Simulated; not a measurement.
Run report: Hf₈S₁₅, geometry relaxation (part 1 of 4)

System: Hf₈S₁₅ (slab, 23 atoms in the cell).
Method: DFT PBEsol+D3(BJ), scalar-relativistic, plane waves, PAW, spin-polarised.

The structure derives from a Materials Project entry. The input holds or restrains some coordinates. It belongs to a series of runs on one base structure; here: S vacancy, atoms relaxed. Figures and captions count atoms from 1; the log counts them from 0 in places.

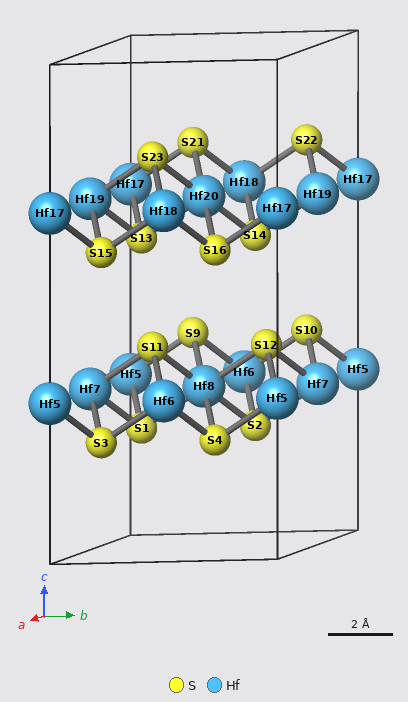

Figure 1. The input geometry (ball-and-stick view of the cell of the calculation, with the vacuum cut short, seen slightly off an axis; atoms are numbered from 1 in the order of the input). An atom can appear more than once, as a periodic image.

Input file:
```yaml
crystal:
  lattice:
    - [7.27932836, 0.0, 0.0]
    - [-3.63966418, 6.30408328, 0.0]
    - [0.0, 0.0, 26.914368877]
  atoms:
    - { symbol: S, position: [0.333333335, 0.16666667, 0.3343938712] }
    - { symbol: S, position: [0.333333335, 0.66666667, 0.3343938712] }
    - { symbol: S, position: [0.833333335, 0.16666667, 0.3343938712] }
    - { symbol: S, position: [0.833333335, 0.66666667, 0.3343938712] }
    - { symbol: Hf, position: [0.0, 0.0, 0.3875031708] }
    - { symbol: Hf, position: [0.0, 0.5, 0.3875031708] }
    - { symbol: Hf, position: [0.5, 0.0, 0.3875031708] }
    - { symbol: Hf, position: [0.5, 0.5, 0.3875031708] }
    - { symbol: S, position: [0.166666665, 0.33333333, 0.4406124604] }
    - { symbol: S, position: [0.166666665, 0.83333333, 0.4406124604] }
    - { symbol: S, position: [0.666666665, 0.33333333, 0.4406124604] }
    - { symbol: S, position: [0.666666665, 0.83333333, 0.4406124604] }
    - { symbol: S, position: [0.333333335, 0.16666667, 0.5593875396] }
    - { symbol: S, position: [0.333333335, 0.66666667, 0.5593875396] }
    - { symbol: S, position: [0.833333335, 0.16666667, 0.5593875396] }
    - { symbol: S, position: [0.833333335, 0.66666667, 0.5593875396] }
    - { symbol: Hf, position: [0.0, 0.0, 0.6124968292], spin: 0.5 }
    - { symbol: Hf, position: [0.0, 0.5, 0.6124968292] }
    - { symbol: Hf, position: [0.5, 0.0, 0.6124968292], spin: 0.5 }
    - { symbol: Hf, position: [0.5, 0.5, 0.6124968292], spin: 0.5 }
    - { symbol: S, position: [0.166666665, 0.33333333, 0.6656061288] }
    - { symbol: S, position: [0.166666665, 0.83333333, 0.6656061288] }
    - { symbol: S, position: [0.666666665, 0.33333333, 0.6656061288] }
basis:
  ecutwfc: 420.0
  fft_grid_basis: typed
kpoints:
  mp_grid: { grid: [6, 6, 1] }
hamiltonian:
  xc: pbesol
  dispersion: d3bj
  pseudopotentials: { kind: paw }
scf:
  occupations: { method: gaussian, width: 0.05 }
output:
  forces: true
  eigenvalues: true
  populations: true
efield:
  axis: 3
  dipole_correction: true
  ramp_width: 0.04
magnetization:
  spin_polarized: true
relax:
  adjacent_minimum: "off"
  f_tol: 0.04
  max_steps: 40
  constraints: [{ sites: [0, 1, 2, 3, 4, 5, 6, 7, 8, 9, 10, 11] }]
```

Run as:
```bash
dft run input.yaml --threads 4 --pin off --max-ram 8847MiB --backend cpu --events-out ev --progress --plain --runs-dir out
```

The program's output:
```
Engine: dft, aarch64-unknown-linux-gnu
Pseudopotentials: kind: paw
Pseudopotential: S, paw, valence charge 6, recommended cutoff 420 eV (normal), S.paw
Pseudopotential: Hf, paw, valence charge 26, recommended cutoff 420 eV (normal), Hf.paw
Functional definition: PBEsol
  exchange = pbesol_x
  correlation = pbesol_c
Crystal: 23 atoms, lattice volume = 1235.087 Å³
Basis set: ecut = 420 eV, 24101 PW (Γ), exchange–correlation on 100×100×360 points (8 copies of the dense FFT grid, shifted against one another)
Bands: 180, of which v1, the nominal top of the filled ones, is band 149 counted from 1 (148 counted from 0)
Symmetry: 6 space group operations
k-points: 7 of 36 (time reversal used)
Non-local potential: S, projectors of the file, l = 0: 2, l = 1: 2, l = 2: 2
Non-local potential: Hf, projectors of the file, l = 0: 3, l = 1: 2, l = 2: 2, l = 3: 3
PAW form: soft (Blöchl's): semilocal exchange-correlation on the pseudo side does not see the compensation charge
PAW frozen core: S, regenerated for the run's functional, and the local potential with it (the file was generated under x = pbe(κ = 0.804, μ = 0.2195149727645171), c = pbe(β = 0.06672455060314922))
PAW frozen core: Hf, regenerated for the run's functional, and the local potential with it (the file was generated under x = pbe(κ = 0.804, μ = 0.2195149727645171), c = pbe(β = 0.06672455060314922))
PAW one-centre angular grid: S, 110 points (default); XC on 64 Gauss nodes
PAW one-centre angular grid: Hf, 590 points (default); XC on 64 Gauss nodes
Starting moments: Σ|m| = 1.5 μB on 3 of 23 sites
Initial wavefunctions: pseudopotential atomic-orbital guess
Functional: x = pbesol(κ = 0.804, μ = 0.12345679012345678), c = pbesol(β = 0.046)
SCF iter   1: F=—  HF=-138103.189066 eV  |F-HF|=—  |Δ(HF+E_count)|=         —  Δρ=1.64e-2 (↑1.64e-2 ↓1.60e-2)  dr2=2.37e1  dr2_m=3.96e-2  M=1.227 μB ∫|m|=1.278 μB  β_m=1.00  ethr=3.10e-3  p=-0.000 e·Å  D=-4.87e-10 V/Å  ΔV_dip=0.00 eV  dr2_dipole=9.90e-1  V_vac-E_F(+/−)=5.65/5.65 eV  ⟨swp⟩=7.3  Hψ=10193  notcnv=0  defer=46
Mixer restart at iter 1: flushing history
efield: sawtooth ramp at fractional position 0.9800 (placed from the atoms, in the widest stretch of the axis that holds none; the zero of the levels goes with the place), width 0.0400; the density the first Hamiltonian is built on has a dipole p = -0.000 e·Å; the dipole correction subtracts the counter field D = -4.87e-10 V/Å, which shifts the + side's vacuum level by +0.00 eV against the − side's; the planar-averaged density in the ramp window peaks in size at 1.8e-8 e/Å³
preconditioner: auto → LDOS  [metal: Δε(μ)=0.026 eV  Ē_g=11.376 eV  σ=0.050 eV  W_gap=0.29  n_scr=228 (ndim 8)  ℏωp=16.2 eV  f_vac=0.557  D(μ)=8.05/eV (n_scr^D=26)]
spin=Collinear: LDOS preconditioning applied to the charge; magnetization (m = ρ↑ − ρ↓) channel mixes plain (no charge-response kernel on spin).
SCF iter   2: F=—  HF=-138098.339037 eV  |F-HF|=—  |Δ(HF+E_count)|=    4.85e0  Δρ=9.72e-3 (↑9.64e-3 ↓9.72e-3)  dr2=7.92e0  dr2_m=4.42e-3  M=1.377 μB ∫|m|=1.424 μB  β_m=0.46  ethr=3.10e-3  p=0.023 e·Å  D=3.36e-3 V/Å  ΔV_dip=-0.09 eV  dr2_dipole=4.35e-1  V_vac-E_F(+/−)=5.26/5.35 eV  ⟨swp⟩=2.1  Hψ=3741  notcnv=0  defer=301
density mixer auto → msr1: a metal under ldos (density of states about μ 0.46 of a free-electron gas's, 228 screened modes)
SCF iter   3: F=—  HF=-138096.610236 eV  |F-HF|=—  |Δ(HF+E_count)|=    1.73e0  Δρ=3.66e-3 (↑3.44e-3 ↓3.66e-3)  dr2=5.43e-1  dr2_m=9.71e-3  M=1.402 μB ∫|m|=1.450 μB  β_m=0.62  ethr=2.66e-3  p=0.062 e·Å  D=9.13e-3 V/Å  ΔV_dip=-0.25 eV  dr2_dipole=5.60e-2  V_vac-E_F(+/−)=4.88/5.13 eV  ⟨swp⟩=2.9  Hψ=4159  notcnv=0  defer=305
SCF iter   4: F=—  HF=-138096.627660 eV  |F-HF|=—  |Δ(HF+E_count)|=   1.74e-2  Δρ=7.31e-4 (↑7.15e-4 ↓7.31e-4)  dr2=1.86e-2  dr2_m=1.37e-3  M=1.325 μB ∫|m|=1.362 μB  β_m=0.65  ethr=1.82e-4  p=0.097 e·Å  D=1.42e-2 V/Å  ΔV_dip=-0.38 eV  dr2_dipole=7.19e-7  V_vac-E_F(+/−)=4.83/5.21 eV  ⟨swp⟩=3.4  Hψ=4886  notcnv=0  defer=307
SCF iter   5: F=—  HF=-138096.633718 eV  |F-HF|=—  |Δ(HF+E_count)|=         —  Δρ=4.06e-4 (↑3.62e-4 ↓4.06e-4)  dr2=5.39e-3  dr2_m=5.30e-4  M=1.278 μB ∫|m|=1.313 μB  β_m=0.65  ethr=6.23e-6  p=0.099 e·Å  D=1.45e-2 V/Å  ΔV_dip=-0.39 eV  dr2_dipole=2.21e-4  V_vac-E_F(+/−)=4.82/5.22 eV  ⟨swp⟩=2.4  Hψ=4722  notcnv=0  defer=307
SCF iter   6: F=—  HF=-138096.635704 eV  |F-HF|=—  |Δ(HF+E_count)|=   1.99e-3  Δρ=2.71e-4 (↑1.61e-4 ↓2.71e-4)  dr2=2.35e-3  dr2_m=3.38e-4  M=1.217 μB ∫|m|=1.251 μB  β_m=0.59  ethr=1.81e-6  p=0.098 e·Å  D=1.43e-2 V/Å  ΔV_dip=-0.39 eV  dr2_dipole=6.20e-5  V_vac-E_F(+/−)=4.82/5.21 eV  ⟨swp⟩=2.1  Hψ=4655  notcnv=0  defer=307
SCF iter   7: F=—  HF=-138096.636280 eV  |F-HF|=—  |Δ(HF+E_count)|=   5.77e-4  Δρ=2.43e-4 (↑1.10e-4 ↓2.43e-4)  dr2=2.64e-3  dr2_m=2.61e-4  M=1.186 μB ∫|m|=1.219 μB  β_m=0.60  ethr=7.90e-7  p=0.100 e·Å  D=1.46e-2 V/Å  ΔV_dip=-0.39 eV  dr2_dipole=4.09e-4  V_vac-E_F(+/−)=4.83/5.22 eV  ⟨swp⟩=2.0  Hψ=4616  notcnv=0  defer=307
SCF iter   8: F=—  HF=-138096.638314 eV  |F-HF|=—  |Δ(HF+E_count)|=   2.03e-3  Δρ=2.04e-4 (↑1.18e-4 ↓2.04e-4)  dr2=3.99e-3  dr2_m=1.35e-4  M=1.091 μB ∫|m|=1.120 μB  β_m=0.49  ethr=7.90e-7  p=0.092 e·Å  D=1.35e-2 V/Å  ΔV_dip=-0.36 eV  dr2_dipole=5.03e-5  V_vac-E_F(+/−)=4.85/5.21 eV  ⟨swp⟩=2.7  Hψ=4510  notcnv=0  defer=307
SCF iter   9: F=—  HF=-138096.639099 eV  |F-HF|=—  |Δ(HF+E_count)|=   7.85e-4  Δρ=1.84e-4 (↑1.26e-4 ↓1.84e-4)  dr2=3.62e-3  dr2_m=1.23e-4  M=0.989 μB ∫|m|=1.015 μB  β_m=0.22  ethr=7.90e-7  p=0.097 e·Å  D=1.42e-2 V/Å  ΔV_dip=-0.38 eV  dr2_dipole=1.00e-3  V_vac-E_F(+/−)=4.86/5.24 eV  ⟨swp⟩=2.7  Hψ=4229  notcnv=0  defer=307
SCF iter  10: F=—  HF=-138096.639522 eV  |F-HF|=—  |Δ(HF+E_count)|=   4.23e-4  Δρ=1.64e-4 (↑1.43e-4 ↓1.64e-4)  dr2=1.71e-3  dr2_m=1.01e-4  M=0.895 μB ∫|m|=0.919 μB  β_m=0.65  ethr=7.90e-7  p=0.090 e·Å  D=1.32e-2 V/Å  ΔV_dip=-0.35 eV  dr2_dipole=2.17e-4  V_vac-E_F(+/−)=4.87/5.22 eV  ⟨swp⟩=2.8  Hψ=3888  notcnv=0  defer=306
SCF iter  11: F=—  HF=-138096.641240 eV  |F-HF|=—  |Δ(HF+E_count)|=   1.72e-3  Δρ=1.20e-4 (↑1.09e-4 ↓1.20e-4)  dr2=7.72e-4  dr2_m=7.74e-5  M=0.648 μB ∫|m|=0.666 μB  β_m=0.60  ethr=5.73e-7  p=0.082 e·Å  D=1.20e-2 V/Å  ΔV_dip=-0.32 eV  dr2_dipole=3.20e-5  V_vac-E_F(+/−)=4.89/5.21 eV  ⟨swp⟩=3.4  Hψ=5069  notcnv=0  defer=304
SCF iter  12: F=—  HF=-138096.641690 eV  |F-HF|=—  |Δ(HF+E_count)|=   4.50e-4  Δρ=1.78e-4 (↑1.37e-4 ↓1.78e-4)  dr2=1.38e-3  dr2_m=1.94e-4  M=0.503 μB ∫|m|=0.514 μB  β_m=0.54  ethr=2.59e-7  p=0.075 e·Å  D=1.09e-2 V/Å  ΔV_dip=-0.29 eV  dr2_dipole=2.21e-4  V_vac-E_F(+/−)=4.91/5.21 eV  ⟨swp⟩=3.5  Hψ=5295  notcnv=0  defer=304
SCF iter  13: F=—  HF=-138096.641675 eV  |F-HF|=—  |Δ(HF+E_count)|=   1.56e-5  Δρ=6.93e-5 (↑4.49e-5 ↓6.93e-5)  dr2=2.70e-4  dr2_m=2.42e-5  M=0.578 μB ∫|m|=0.592 μB  β_m=0.54  ethr=2.59e-7  p=0.080 e·Å  D=1.18e-2 V/Å  ΔV_dip=-0.32 eV  dr2_dipole=1.29e-5  V_vac-E_F(+/−)=4.90/5.22 eV  ⟨swp⟩=3.5  Hψ=5055  notcnv=0  defer=298
SCF iter  14: F=—  HF=-138096.641775 eV  |F-HF|=—  |Δ(HF+E_count)|=   1.00e-4  Δρ=3.07e-5 (↑2.91e-5 ↓3.07e-5)  dr2=3.50e-5  dr2_m=7.02e-6  M=0.533 μB ∫|m|=0.544 μB  β_m=0.48  ethr=9.05e-8  p=0.078 e·Å  D=1.14e-2 V/Å  ΔV_dip=-0.31 eV  dr2_dipole=2.03e-6  V_vac-E_F(+/−)=4.91/5.21 eV  ⟨swp⟩=3.3  Hψ=4896  notcnv=0  defer=298
SCF iter  15: F=—  HF=-138096.641780 eV  |F-HF|=—  |Δ(HF+E_count)|=   5.51e-6  Δρ=1.00e-5 (↑9.89e-6 ↓1.00e-5)  dr2=1.27e-5  dr2_m=5.70e-7  M=0.541 μB ∫|m|=0.553 μB  β_m=0.52  ethr=1.17e-8  p=0.078 e·Å  D=1.15e-2 V/Å  ΔV_dip=-0.31 eV  dr2_dipole=4.57e-7  V_vac-E_F(+/−)=4.91/5.21 eV  ⟨swp⟩=2.5  Hψ=4612  notcnv=0  defer=298
SCF iter  16: F=—  HF=-138096.641782 eV  |F-HF|=—  |Δ(HF+E_count)|=   1.96e-6  Δρ=6.35e-6 (↑6.22e-6 ↓6.35e-6)  dr2=2.12e-6  dr2_m=2.71e-7  M=0.539 μB ∫|m|=0.551 μB  β_m=0.57  ethr=4.26e-9  p=0.078 e·Å  D=1.15e-2 V/Å  ΔV_dip=-0.31 eV  dr2_dipole=2.30e-7  V_vac-E_F(+/−)=4.91/5.22 eV  ⟨swp⟩=14.1  Hψ=10967  notcnv=0
SCF iter  17: F=-138096.641784 eV  HF=-138096.641784 eV  |F-HF|=1.04e-7  |Δ(HF+E_count)|=   1.56e-6  Δρ=3.69e-6 (↑3.43e-6 ↓3.69e-6)  dr2=5.24e-7  dr2_m=9.66e-8  M=0.539 μB ∫|m|=0.551 μB  ethr=7.11e-10  p=0.078 e·Å  D=1.15e-2 V/Å  ΔV_dip=-0.31 eV  dr2_dipole=1.08e-8  V_vac-E_F(+/−)=4.91/5.21 eV  ⟨swp⟩=4.6  Hψ=7299  notcnv=0
SCF 1 converged in 17 iterations: F = -138096.641784 eV  dr2 = 5.24e-7
  greatest PAW one-centre occupation: 0.998 electrons in one spin orbital (limit 2), on the Hf atom at site 16 (counted from 0), in its partial waves of l = 3
relax step   1: F+E_penalty+E_count = -138096.64178409 eV  Δ(F+E_penalty+E_count) = +0.000e0 eV  max|allowed force component| = 5.165e-1 eV/Å  Δτ_max = 0.0000 Å  (17 SCF iters, dr2 threshold 4.00e-5 eV, accepted)
Initial density: handed on by an earlier stage of this run
Starting moments: Σ|m| = 1.5 μB on 3 of 23 sites; this step starts from the density that it was given
Initial wavefunctions: those handed on with the density
iter 1 solved again at ethr=3.16e-4 eV; its pass at ethr=3.10e-3 eV (dr2=9.41e-1 eV) is discarded
SCF iter   1: F=—  HF=-138096.815866 eV  |F-HF|=—  |Δ(HF+E_count)|=         —  Δρ=4.06e-3 (↑4.06e-3 ↓3.81e-3)  dr2=9.51e-1  dr2_m=8.04e-2  M=0.842 μB ∫|m|=0.854 μB  β_m=0.53  ethr=3.16e-4  p=0.078 e·Å  D=1.15e-2 V/Å  ΔV_dip=-0.31 eV  dr2_dipole=2.46e-1  V_vac-E_F(+/−)=4.80/5.11 eV  ⟨swp⟩=1.4  Hψ=8951  notcnv=0  defer=215
efield: sawtooth ramp at fractional position 0.9800 (handed on by an earlier solve), width 0.0400; the density the first Hamiltonian is built on has a dipole p = 0.078 e·Å; the dipole correction subtracts the counter field D = 1.15e-2 V/Å, which shifts the + side's vacuum level by -0.31 eV against the − side's; the planar-averaged density in the ramp window peaks in size at 1.2e-8 e/Å³
preconditioner: auto → LDOS  [metal: Δε(μ)=0.006 eV  Ē_g=11.596 eV  σ=0.050 eV  W_gap=0.06  n_scr=228 (ndim 8)  ℏωp=16.2 eV  f_vac=0.570  D(μ)=13.62/eV (n_scr^D=66)]
spin=Collinear: LDOS preconditioning applied to the charge; magnetization (m = ρ↑ − ρ↓) channel mixes plain (no charge-response kernel on spin).
SCF iter   2: F=—  HF=-138096.809192 eV  |F-HF|=—  |Δ(HF+E_count)|=   6.67e-3  Δρ=2.46e-3 (↑2.39e-3 ↓2.46e-3)  dr2=3.96e-1  dr2_m=2.35e-2  M=1.001 μB ∫|m|=1.010 μB  β_m=0.52  ethr=3.16e-4  p=0.084 e·Å  D=1.23e-2 V/Å  ΔV_dip=-0.33 eV  dr2_dipole=9.20e-2  V_vac-E_F(+/−)=4.80/5.13 eV  ⟨swp⟩=2.0  Hψ=2620  notcnv=0  defer=226
density mixer auto → msr1: a metal under ldos (density of states about μ 0.51 of a free-electron gas's, 228 screened modes)
SCF iter   3: F=—  HF=-138096.811223 eV  |F-HF|=—  |Δ(HF+E_count)|=   2.03e-3  Δρ=6.49e-4 (↑5.37e-4 ↓6.49e-4)  dr2=2.68e-2  dr2_m=1.82e-3  M=1.265 μB ∫|m|=1.285 μB  β_m=0.66  ethr=1.33e-4  p=0.085 e·Å  D=1.25e-2 V/Å  ΔV_dip=-0.34 eV  dr2_dipole=4.06e-3  V_vac-E_F(+/−)=4.84/5.18 eV  ⟨swp⟩=2.0  Hψ=3744  notcnv=0  defer=262
SCF iter   4: F=—  HF=-138096.817351 eV  |F-HF|=—  |Δ(HF+E_count)|=   6.13e-3  Δρ=3.46e-4 (↑2.47e-4 ↓3.46e-4)  dr2=3.08e-3  dr2_m=7.67e-4  M=1.370 μB ∫|m|=1.398 μB  β_m=0.69  ethr=9.00e-6  p=0.083 e·Å  D=1.22e-2 V/Å  ΔV_dip=-0.33 eV  dr2_dipole=5.40e-4  V_vac-E_F(+/−)=4.86/5.19 eV  ⟨swp⟩=2.4  Hψ=4485  notcnv=0  defer=268
SCF iter   5: F=—  HF=-138096.819790 eV  |F-HF|=—  |Δ(HF+E_count)|=   2.44e-3  Δρ=1.61e-4 (↑1.61e-4 ↓1.29e-4)  dr2=4.22e-4  dr2_m=1.53e-4  M=1.436 μB ∫|m|=1.470 μB  β_m=0.64  ethr=1.03e-6  p=0.084 e·Å  D=1.23e-2 V/Å  ΔV_dip=-0.33 eV  dr2_dipole=4.04e-6  V_vac-E_F(+/−)=4.86/5.19 eV  ⟨swp⟩=2.6  Hψ=4685  notcnv=0  defer=270
SCF iter   6: F=—  HF=-138096.819945 eV  |F-HF|=—  |Δ(HF+E_count)|=   1.55e-4  Δρ=6.93e-5 (↑6.93e-5 ↓6.62e-5)  dr2=8.83e-5  dr2_m=4.19e-5  M=1.456 μB ∫|m|=1.492 μB  β_m=0.72  ethr=1.42e-7  p=0.085 e·Å  D=1.25e-2 V/Å  ΔV_dip=-0.34 eV  dr2_dipole=9.62e-6  V_vac-E_F(+/−)=4.86/5.19 eV  ⟨swp⟩=2.5  Hψ=4628  notcnv=0  defer=270
SCF iter   7: F=—  HF=-138096.820113 eV  |F-HF|=—  |Δ(HF+E_count)|=   1.68e-4  Δρ=2.93e-5 (↑2.93e-5 ↓2.85e-5)  dr2=1.99e-5  dr2_m=7.00e-6  M=1.473 μB ∫|m|=1.512 μB  β_m=0.74  ethr=2.96e-8  p=0.086 e·Å  D=1.26e-2 V/Å  ΔV_dip=-0.34 eV  dr2_dipole=9.40e-7  V_vac-E_F(+/−)=4.85/5.19 eV  ⟨swp⟩=2.8  Hψ=4639  notcnv=0  defer=272
iter 8 did not close the SCF: its close was put off for a magnetic moment that had not settled (scf_convergence_deferred on its scf_iter line)
SCF iter   8: F=-138096.820144 eV  HF=-138096.820144 eV  |F-HF|=1.18e-8  |Δ(HF+E_count)|=   3.02e-5  Δρ=1.07e-5 (↑9.97e-6 ↓1.07e-5)  dr2=4.84e-6  dr2_m=7.79e-7  M=1.484 μB ∫|m|=1.525 μB  β_m=0.81  ethr=5.59e-9  p=0.086 e·Å  D=1.26e-2 V/Å  ΔV_dip=-0.34 eV  dr2_dipole=1.97e-7  V_vac-E_F(+/−)=4.85/5.19 eV  ⟨swp⟩=15.9  Hψ=12399  notcnv=0
SCF iter   9: F=-138096.820147 eV  HF=-138096.820147 eV  |F-HF|=2.41e-7  |Δ(HF+E_count)|=   3.70e-6  Δρ=3.88e-6 (↑3.88e-6 ↓3.86e-6)  dr2=8.72e-7  dr2_m=4.27e-8  M=1.486 μB ∫|m|=1.527 μB  ethr=1.62e-9  p=0.086 e·Å  D=1.26e-2 V/Å  ΔV_dip=-0.34 eV  dr2_dipole=2.92e-8  V_vac-E_F(+/−)=4.85/5.19 eV  ⟨swp⟩=4.2  Hψ=9472  notcnv=0
SCF 2 converged in 9 iterations: F = -138096.820147 eV  dr2 = 8.72e-7
[... from here on the iterations of each SCF are left out, up to the last one ...]
relax step   2: F+E_penalty+E_count = -138096.82014702 eV  Δ(F+E_penalty+E_count) = -1.784e-1 eV  max|allowed force component| = 2.177e-1 eV/Å  Δτ_max = 0.1914 Å  (9 SCF iters, dr2 threshold 1.67e-5 eV, accepted)
[... from here on the SCF iterations and repeated set-up lines of each step are left out, up to the last step ...]
SCF 3 converged in 8 iterations: F = -138096.929677 eV  dr2 = 5.58e-7
relax step   3: F+E_penalty+E_count = -138096.92967698 eV  Δ(F+E_penalty+E_count) = -1.095e-1 eV  max|allowed force component| = 6.984e-2 eV/Å  Δτ_max = 0.1955 Å  (8 SCF iters, dr2 threshold 2.96e-6 eV, accepted)
SCF 4 converged in 11 iterations: F = -138096.982767 eV  dr2 = 2.03e-9
relax step   4: F+E_penalty+E_count = -138096.98276653 eV  Δ(F+E_penalty+E_count) = -5.309e-2 eV  max|allowed force component| = 4.742e-2 eV/Å  Δτ_max = 0.1923 Å  (11 SCF iters, accepted)
```

The PBEsol+D3(BJ) relaxation behind this (23 atoms in its input) needed 14 min on 4 threads of Arm Neoverse V2, with a peak memory of 5.2 GiB. The host was shared, and the program was a development build.
